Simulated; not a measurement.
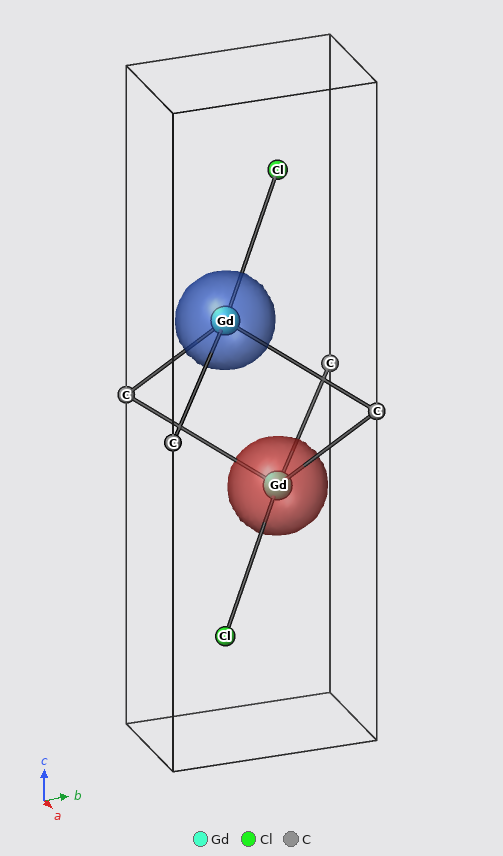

The picture shows: Gd2CCl2. Isosurfaces of the spin density (up minus down) at +1 (red) and −1 e/Å³ (blue), seen slightly off an axis. Sticks mark near contacts.

Space group P-3m1; not relaxed (largest force 0.5 eV/Å); computed pressure about −3 GPa in this cell; the SCF solution may not be the lowest one; the program warned that another magnetic order may lie lower; spin-polarised.

Computed with an electronic-structure code, Kohn-Sham DFT of a periodic cell, PBEsol, built-in PAW.

Core electrons are frozen (PAW), and the valence fields are smoothed inside the atomic spheres.

### Describe the spin distribution.

The largest spin moments sit on Gd: +6.9 μB and −6.9 μB in one cell of 5 atoms: antiferromagnetic in this solution, which needn't be the ground state, with every nearest magnetic neighbour opposed. The cell of the calculation (5 atoms) carries 0.0 μB of net spin moment.

The PBEsol single point behind this (5 atoms in its input) took 23 s (wall time) on 2 threads of Intel Xeon Platinum 8488C (Sapphire Rapids), with a peak memory of 0.58 GiB. The host was shared, so the time is rough. The program was a development build.
